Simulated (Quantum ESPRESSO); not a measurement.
# Run report: TiAu, geometry relaxation (part 2 of 2)

TiAu (Amm2, 2 atoms in the cell); Kohn-Sham DFT of a periodic cell, PBEsol, GBRV 1.5 PBEsol, no spin polarisation (Quantum ESPRESSO 7.5); cutoff 612.26 eV, 10×10×6 k-mesh, fermi-dirac of 0.05 eV. The structure derives from a Materials Project entry.

Geometry of the input (Å; fractional positions):
```
2.9566  0.0000  0.0000
-1.4783  2.5864  0.0000
0.0000  0.0000  4.5540
Au 0.3333  0.6667  0.5000
Ti 0.0000  0.0000  0.0000
```

Output, continued
```
     convergence has been achieved in   7 iterations

     negative rho (up, down):  5.272E-04 0.000E+00

     Forces acting on atoms (cartesian axes, Ry/au):

     atom    1 type  1   force =     0.00000000   -0.00089333    0.00000000
     atom    2 type  2   force =     0.00000000    0.00089333    0.00000000

     Total force =     0.001263     Total SCF correction =     0.000002

     Computing stress (Cartesian axis) and pressure

     negative rho (up, down):  5.272E-04 0.000E+00
          total   stress  (Ry/bohr**3)                   (kbar)     P=      -64.81
  -0.00042572  -0.00000000   0.00000000          -62.62       -0.00        0.00
  -0.00000000  -0.00044688   0.00000000           -0.00      -65.74        0.00
   0.00000000   0.00000000  -0.00044920            0.00        0.00      -66.08

     Energy error            =      2.3E-06 Ry
     Gradient error          =      8.9E-04 Ry/Bohr

     number of scf cycles    =   3
     number of bfgs steps    =   2

     energy             old  =    -233.9196978783 Ry
     energy             new  =    -233.9197001741 Ry

     CASE: energy            _new < energy            _old

     new trust radius        =       0.0018167469 bohr
     new conv_thr            =            4.0E-12 Ry

ATOMIC_POSITIONS (angstrom)
Au              -0.0000000002        1.7220577238        2.2770090000
Ti               0.0000000000        0.0021849569        0.0000000000

     NEW-OLD atomic charge density approx. for the potential

     Check: negative core charge=   -0.000007

     negative rho (up, down):  5.268E-04 0.000E+00

     Self-consistent Calculation

     iteration #  1     ecut=    45.00 Ry     beta= 0.50
     Davidson diagonalization with overlap
     ethr =  1.00E-06,  avg # of iterations =  2.8

     Threshold (ethr) on eigenvalues was too large:
     Diagonalizing with lowered threshold

     Davidson diagonalization with overlap
     ethr =  1.57E-09,  avg # of iterations =  5.5

     negative rho (up, down):  5.268E-04 0.000E+00

     total energy              =    -233.91970310 Ry
     estimated scf accuracy    <       0.00000022 Ry

     iteration #  2     ecut=    45.00 Ry     beta= 0.50
     Davidson diagonalization with overlap
     ethr =  9.51E-10,  avg # of iterations =  2.0

     negative rho (up, down):  5.268E-04 0.000E+00

     total energy              =    -233.91970312 Ry
     estimated scf accuracy    <       0.00000003 Ry

     iteration #  3     ecut=    45.00 Ry     beta= 0.50
     Davidson diagonalization with overlap
     ethr =  1.13E-10,  avg # of iterations =  3.1

     negative rho (up, down):  5.268E-04 0.000E+00

     total energy              =    -233.91970312 Ry
     estimated scf accuracy    <          4.9E-09 Ry

     iteration #  4     ecut=    45.00 Ry     beta= 0.50
     Davidson diagonalization with overlap
     ethr =  2.12E-11,  avg # of iterations =  2.0

     negative rho (up, down):  5.268E-04 0.000E+00

     total energy              =    -233.91970312 Ry
     estimated scf accuracy    <          9.3E-09 Ry

     iteration #  5     ecut=    45.00 Ry     beta= 0.50
     Davidson diagonalization with overlap
     ethr =  2.12E-11,  avg # of iterations =  1.7

     negative rho (up, down):  5.268E-04 0.000E+00

     total energy              =    -233.91970312 Ry
     estimated scf accuracy    <          1.2E-10 Ry

     iteration #  6     ecut=    45.00 Ry     beta= 0.50
     Davidson diagonalization with overlap
     ethr =  5.05E-13,  avg # of iterations =  2.7

     negative rho (up, down):  5.268E-04 0.000E+00

     total energy              =    -233.91970312 Ry
     estimated scf accuracy    <          5.7E-12 Ry

     iteration #  7     ecut=    45.00 Ry     beta= 0.50
     Davidson diagonalization with overlap
     ethr =  1.00E-13,  avg # of iterations =  2.1

     negative rho (up, down):  5.268E-04 0.000E+00

     End of self-consistent calculation

     Number of k-points >= 100: set verbosity='high' to print the bands.

     the Fermi energy is    14.3348 ev

!    total energy              =    -233.91970312 Ry
     estimated scf accuracy    <          8.5E-13 Ry
     smearing contrib. (-TS)   =      -0.00199081 Ry
     internal energy E=F+TS    =    -233.91771231 Ry

     The total energy is F=E-TS. E is the sum of the following terms:
     one-electron contribution =     -31.07571502 Ry
     hartree contribution      =      32.93301781 Ry
     xc contribution           =     -79.76920627 Ry
     ewald contribution        =    -156.00580883 Ry

     convergence has been achieved in   7 iterations

     negative rho (up, down):  5.268E-04 0.000E+00

     Forces acting on atoms (cartesian axes, Ry/au):

     atom    1 type  1   force =     0.00000000   -0.00072778    0.00000000
     atom    2 type  2   force =     0.00000000    0.00072778    0.00000000

     Total force =     0.001029     Total SCF correction =     0.000003

     Computing stress (Cartesian axis) and pressure

     negative rho (up, down):  5.268E-04 0.000E+00
          total   stress  (Ry/bohr**3)                   (kbar)     P=      -64.82
  -0.00042744  -0.00000000   0.00000000          -62.88       -0.00        0.00
  -0.00000000  -0.00044520   0.00000000           -0.00      -65.49        0.00
   0.00000000   0.00000000  -0.00044926            0.00        0.00      -66.09

     Energy error            =      2.9E-06 Ry
     Gradient error          =      7.3E-04 Ry/Bohr

     number of scf cycles    =   4
     number of bfgs steps    =   3

     energy             old  =    -233.9197001741 Ry
     energy             new  =    -233.9197031195 Ry

     CASE: energy            _new < energy            _old

     new trust radius        =       0.0027251203 bohr
     new conv_thr            =            4.0E-12 Ry

ATOMIC_POSITIONS (angstrom)
Au              -0.0000000002        1.7206156522        2.2770090000
Ti               0.0000000000        0.0036270285        0.0000000000

     NEW-OLD atomic charge density approx. for the potential

     Check: negative core charge=   -0.000007

     negative rho (up, down):  5.259E-04 0.000E+00

     Self-consistent Calculation

     iteration #  1     ecut=    45.00 Ry     beta= 0.50
     Davidson diagonalization with overlap
     ethr =  1.00E-06,  avg # of iterations =  3.0

     Threshold (ethr) on eigenvalues was too large:
     Diagonalizing with lowered threshold

     Davidson diagonalization with overlap
     ethr =  2.40E-09,  avg # of iterations =  4.8

     negative rho (up, down):  5.259E-04 0.000E+00

     total energy              =    -233.91970636 Ry
     estimated scf accuracy    <       0.00000051 Ry

     iteration #  2     ecut=    45.00 Ry     beta= 0.50
     Davidson diagonalization with overlap
     ethr =  2.20E-09,  avg # of iterations =  2.0

     negative rho (up, down):  5.259E-04 0.000E+00

     total energy              =    -233.91970640 Ry
     estimated scf accuracy    <       0.00000006 Ry

     iteration #  3     ecut=    45.00 Ry     beta= 0.50
     Davidson diagonalization with overlap
     ethr =  2.52E-10,  avg # of iterations =  3.1

     negative rho (up, down):  5.259E-04 0.000E+00

     total energy              =    -233.91970641 Ry
     estimated scf accuracy    <       0.00000001 Ry

     iteration #  4     ecut=    45.00 Ry     beta= 0.50
     Davidson diagonalization with overlap
     ethr =  5.75E-11,  avg # of iterations =  2.0

     negative rho (up, down):  5.259E-04 0.000E+00

     total energy              =    -233.91970641 Ry
     estimated scf accuracy    <       0.00000002 Ry

     iteration #  5     ecut=    45.00 Ry     beta= 0.50
     Davidson diagonalization with overlap
     ethr =  5.75E-11,  avg # of iterations =  1.7

     negative rho (up, down):  5.259E-04 0.000E+00

     total energy              =    -233.91970641 Ry
     estimated scf accuracy    <          3.0E-10 Ry

     iteration #  6     ecut=    45.00 Ry     beta= 0.50
     Davidson diagonalization with overlap
     ethr =  1.30E-12,  avg # of iterations =  2.9

     negative rho (up, down):  5.259E-04 0.000E+00

     total energy              =    -233.91970641 Ry
     estimated scf accuracy    <          1.9E-11 Ry

     iteration #  7     ecut=    45.00 Ry     beta= 0.50
     Davidson diagonalization with overlap
     ethr =  1.00E-13,  avg # of iterations =  3.0

     negative rho (up, down):  5.259E-04 0.000E+00

     End of self-consistent calculation

     Number of k-points >= 100: set verbosity='high' to print the bands.

     the Fermi energy is    14.3348 ev

!    total energy              =    -233.91970641 Ry
     estimated scf accuracy    <          2.4E-12 Ry
     smearing contrib. (-TS)   =      -0.00199126 Ry
     internal energy E=F+TS    =    -233.91771516 Ry

     The total energy is F=E-TS. E is the sum of the following terms:
     one-electron contribution =     -31.07538920 Ry
     hartree contribution      =      32.93284742 Ry
     xc contribution           =     -79.76919884 Ry
     ewald contribution        =    -156.00597453 Ry

     convergence has been achieved in   7 iterations

     negative rho (up, down):  5.259E-04 0.000E+00

     Forces acting on atoms (cartesian axes, Ry/au):

     atom    1 type  1   force =     0.00000000   -0.00047913    0.00000000
     atom    2 type  2   force =     0.00000000    0.00047913    0.00000000

     Total force =     0.000678     Total SCF correction =     0.000005

     Computing stress (Cartesian axis) and pressure

     negative rho (up, down):  5.259E-04 0.000E+00
          total   stress  (Ry/bohr**3)                   (kbar)     P=      -64.83
  -0.00043005  -0.00000000   0.00000000          -63.26       -0.00        0.00
  -0.00000000  -0.00044271   0.00000000           -0.00      -65.13        0.00
   0.00000000   0.00000000  -0.00044935            0.00        0.00      -66.10

     Energy error            =      3.3E-06 Ry
     Gradient error          =      4.8E-04 Ry/Bohr

     number of scf cycles    =   5
     number of bfgs steps    =   4

     energy             old  =    -233.9197031195 Ry
     energy             new  =    -233.9197064129 Ry

     CASE: energy            _new < energy            _old

     new trust radius        =       0.0040876805 bohr
     new conv_thr            =            4.0E-12 Ry

ATOMIC_POSITIONS (angstrom)
Au              -0.0000000002        1.7184525449        2.2770090000
Ti               0.0000000000        0.0057901358        0.0000000000

     NEW-OLD atomic charge density approx. for the potential

     Check: negative core charge=   -0.000007

     negative rho (up, down):  5.235E-04 0.000E+00

     Self-consistent Calculation

     iteration #  1     ecut=    45.00 Ry     beta= 0.50
     Davidson diagonalization with overlap
     ethr =  1.00E-06,  avg # of iterations =  3.7

     Threshold (ethr) on eigenvalues was too large:
     Diagonalizing with lowered threshold

     Davidson diagonalization with overlap
     ethr =  4.77E-09,  avg # of iterations =  4.9

     negative rho (up, down):  5.236E-04 0.000E+00

     total energy              =    -233.91970870 Ry
     estimated scf accuracy    <       0.00000114 Ry

     iteration #  2     ecut=    45.00 Ry     beta= 0.50
     Davidson diagonalization with overlap
     ethr =  4.96E-09,  avg # of iterations =  2.1

     negative rho (up, down):  5.236E-04 0.000E+00

     total energy              =    -233.91970879 Ry
     estimated scf accuracy    <       0.00000013 Ry

     iteration #  3     ecut=    45.00 Ry     beta= 0.50
     Davidson diagonalization with overlap
     ethr =  5.70E-10,  avg # of iterations =  3.1

     negative rho (up, down):  5.236E-04 0.000E+00

     total energy              =    -233.91970880 Ry
     estimated scf accuracy    <       0.00000004 Ry

     iteration #  4     ecut=    45.00 Ry     beta= 0.50
     Davidson diagonalization with overlap
     ethr =  1.53E-10,  avg # of iterations =  2.0

     negative rho (up, down):  5.236E-04 0.000E+00

     total energy              =    -233.91970881 Ry
     estimated scf accuracy    <       0.00000005 Ry

     iteration #  5     ecut=    45.00 Ry     beta= 0.50
     Davidson diagonalization with overlap
     ethr =  1.53E-10,  avg # of iterations =  1.7

     negative rho (up, down):  5.236E-04 0.000E+00

     total energy              =    -233.91970881 Ry
     estimated scf accuracy    <          7.9E-10 Ry

     iteration #  6     ecut=    45.00 Ry     beta= 0.50
     Davidson diagonalization with overlap
     ethr =  3.43E-12,  avg # of iterations =  3.3

     negative rho (up, down):  5.236E-04 0.000E+00

     total energy              =    -233.91970881 Ry
     estimated scf accuracy    <          6.7E-11 Ry

     iteration #  7     ecut=    45.00 Ry     beta= 0.50
     Davidson diagonalization with overlap
     ethr =  2.93E-13,  avg # of iterations =  3.4

     negative rho (up, down):  5.236E-04 0.000E+00

     total energy              =    -233.91970881 Ry
     estimated scf accuracy    <          6.7E-12 Ry

     iteration #  8     ecut=    45.00 Ry     beta= 0.50
     Davidson diagonalization with overlap
     ethr =  1.00E-13,  avg # of iterations =  1.0

     negative rho (up, down):  5.236E-04 0.000E+00

     End of self-consistent calculation

     Number of k-points >= 100: set verbosity='high' to print the bands.

     the Fermi energy is    14.3348 ev

!    total energy              =    -233.91970881 Ry
     estimated scf accuracy    <          9.5E-13 Ry
     smearing contrib. (-TS)   =      -0.00199206 Ry
     internal energy E=F+TS    =    -233.91771676 Ry

     The total energy is F=E-TS. E is the sum of the following terms:
     one-electron contribution =     -31.07499027 Ry
     hartree contribution      =      32.93263952 Ry
     xc contribution           =     -79.76919197 Ry
     ewald contribution        =    -156.00617403 Ry

     convergence has been achieved in   8 iterations

     negative rho (up, down):  5.236E-04 0.000E+00

     Forces acting on atoms (cartesian axes, Ry/au):

     atom    1 type  1   force =     0.00000000   -0.00010598    0.00000000
     atom    2 type  2   force =     0.00000000    0.00010598    0.00000000

     Total force =     0.000150     Total SCF correction =     0.000004

     Computing stress (Cartesian axis) and pressure

     negative rho (up, down):  5.236E-04 0.000E+00
          total   stress  (Ry/bohr**3)                   (kbar)     P=      -64.83
  -0.00043389  -0.00000000   0.00000000          -63.83       -0.00        0.00
  -0.00000000  -0.00043892  -0.00000000           -0.00      -64.57       -0.00
   0.00000000  -0.00000000  -0.00044937            0.00       -0.00      -66.10

     Energy error            =      2.4E-06 Ry
     Gradient error          =      1.1E-04 Ry/Bohr

     bfgs converged in   6 scf cycles and   5 bfgs steps
     (criteria: energy <  1.0E-05 Ry, force <  4.0E-04 Ry/Bohr)

     End of BFGS Geometry Optimization

     Final energy             =    -233.9197088146 Ry

     File ./tmp/pwscf.bfgs deleted, as requested
Begin final coordinates

ATOMIC_POSITIONS (angstrom)
Au              -0.0000000002        1.7184525449        2.2770090000
Ti               0.0000000000        0.0057901358        0.0000000000
End final coordinates

=------------------------------------------------------------------------------=
   JOB DONE.
=------------------------------------------------------------------------------=
```

Trajectory as extended XYZ (Å, eV, eV/Å), 6 frames, from step=0 to step=5
```
2
Lattice="2.9566 0.0000 0.0000 -1.4783 2.5864 0.0000 0.0000 0.0000 4.5540" Properties=species:S:1:pos:R:3:forces:R:3 step=0 energy=-3182.63959
Au    0.0000    1.7242    2.2770    0.0000  -0.0283   0.0000
Ti    0.0000    0.0000    0.0000    0.0000   0.0283   0.0000
2
Lattice="2.9566 0.0000 0.0000 -1.4783 2.5864 0.0000 0.0000 0.0000 4.5540" Properties=species:S:1:pos:R:3:forces:R:3 step=1 energy=-3182.63962
Au    0.0000    1.7237    2.2770    0.0000  -0.0259   0.0000
Ti    0.0000    0.0006    0.0000    0.0000   0.0259   0.0000
2
Lattice="2.9566 0.0000 0.0000 -1.4783 2.5864 0.0000 0.0000 0.0000 4.5540" Properties=species:S:1:pos:R:3:forces:R:3 step=2 energy=-3182.63966
Au    0.0000    1.7230    2.2770    0.0000  -0.0230   0.0000
Ti    0.0000    0.0012    0.0000    0.0000   0.0230   0.0000
2
Lattice="2.9566 0.0000 0.0000 -1.4783 2.5864 0.0000 0.0000 0.0000 4.5540" Properties=species:S:1:pos:R:3:forces:R:3 step=3 energy=-3182.63970
Au    0.0000    1.7221    2.2770    0.0000  -0.0187   0.0000
Ti    0.0000    0.0022    0.0000    0.0000   0.0187   0.0000
2
Lattice="2.9566 0.0000 0.0000 -1.4783 2.5864 0.0000 0.0000 0.0000 4.5540" Properties=species:S:1:pos:R:3:forces:R:3 step=4 energy=-3182.63974
Au    0.0000    1.7206    2.2770    0.0000  -0.0123   0.0000
Ti    0.0000    0.0036    0.0000    0.0000   0.0123   0.0000
2
Lattice="2.9566 0.0000 0.0000 -1.4783 2.5864 0.0000 0.0000 0.0000 4.5540" Properties=species:S:1:pos:R:3:forces:R:3 step=5 energy=-3182.63977
Au    0.0000    1.7185    2.2770    0.0000  -0.0027   0.0000
Ti    0.0000    0.0058    0.0000    0.0000   0.0027   0.0000
```

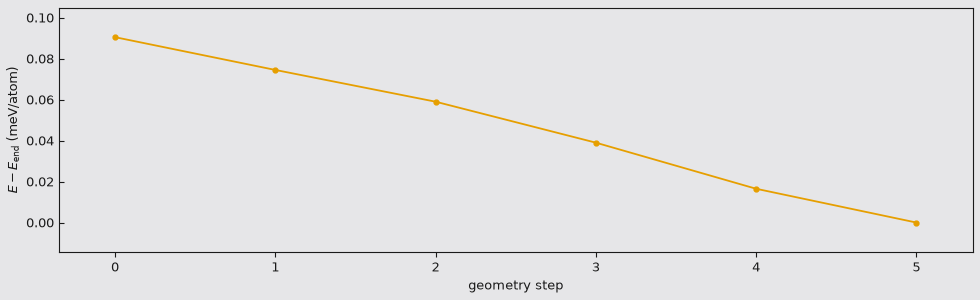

*Progress of the relaxation, step by step (steps are counted from 0).*

The largest moves, 0.006 Å, are those of Au1 and Ti2. Largest moves by element: Au 0.006 Å, Ti 0.006 Å. The lattice vectors keep their values. Among the contacts that change: Au1–Ti2 2.856 → 2.849 Å. The space group stays Amm2 (No. 38). After 5 geometry steps the energy has fallen by 0.1 meV per atom. Largest force component: 0.028 eV/Å at the start, 0.0027 eV/Å at the end. (Atoms are counted from 1 in the order of the input.)

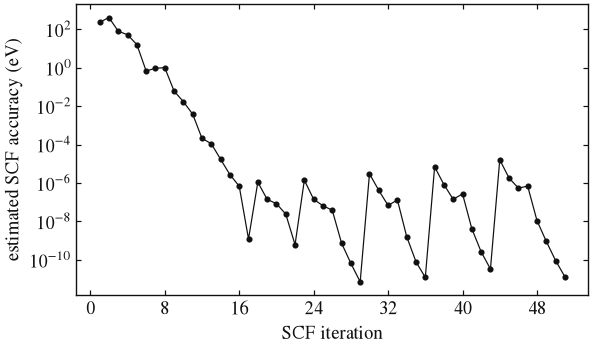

*Convergence of the self-consistent field: estimated SCF accuracy against the iteration.*

The field takes 51 iterations in all.

Summary

| quantity | value |
| --- | --- |
| outcome | converged |
| space group (tolerance 0.01 Å) | Amm2 (38) |
| electrons treated | 23 |
| free energy | −3182.6398 eV |
| Fermi energy | 14.335 eV |
| gap on the k-point mesh | none (metallic) |
| pressure | −6.48 GPa |
| final volume | 34.82 Å³ |
| largest force (length of the vector) at the end | 0.003 eV/Å |
| final cell | a = 2.957 Å, b = 2.979 Å, c = 4.554 Å, α = 90.00°, β = 90.00°, γ = 119.75° |
| hardware | 2 threads of Arm Neoverse V2, 24 GiB of memory available, shared host |
| wall time | 1.9 min (CPU time 3.7 min) |
| peak memory | 0.32 GiB |

Remarks

Notes on the run: negative rho. Spin–orbit coupling is left out, which matters for Au. The cell is under a tension of 6.5 GPa at this level, so it is not at its volume of zero pressure.
